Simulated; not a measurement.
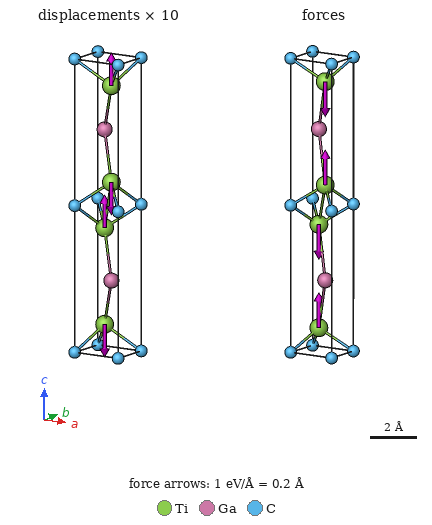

Left: a symmetric starting cell of Ti2GaC (made from another compound by putting Ti in place of Cr), with purple arrows for the displacements applied to it (without the part that the change of the cell carries along). Right: the displaced structure with the computed forces. Besides, the cell is strained by +0.2 % along c and −5.8 % across it (volume −11.0 %). The picture is a ball-and-stick view of the cell of the calculation, seen slightly off an axis.

Computed with DFT PBE, scalar-relativistic, plane waves, PAW. Set-up: plane-wave cutoff 420 eV; k-point mesh 12 × 12 × 4; occupations gaussian; smearing width 0.1 eV; no spin polarisation.

> Where do the forces point?

The Ti atoms are displaced by 0.15 Å relative to the cell. No relaxation follows. The starting cell wasn't computed here and needn't be at equilibrium, so pressure and forces aren't due to the change alone. The pressure is 67.6 GPa (not all of it need come from the change, since the unchanged cell can be under pressure at this level too). The principal stresses (compression positive) are 60.5 GPa along c and 71.1 GPa across it. The largest forces, 8 eV/Å, act on 4 Ti atoms of the calculation's cell. The forces point straight back along the displacements (cosine −1.00). Near-neighbour distances before and after: Ti–Ti 2.828 → 2.536 Å, Ga–Ga 2.994 → 2.821 Å, Ti–Ti 2.994 → 2.821 Å, C–Ti 2.059 → 1.897 Å. The space group stays P6_3/mmc (No. 194).

Cost: the PBE single point behind this (8 atoms in its input) needed 31 s on one thread of Intel Xeon at 2.5 GHz (Skylake/Cascade Lake), with a peak memory of 0.52 GiB. The command was `dft run input.yaml --threads 1 --pin off --max-ram 2560MiB --backend cpu --events-out ev --progress --plain --runs-dir out`. The host was shared, and the program was a development build.
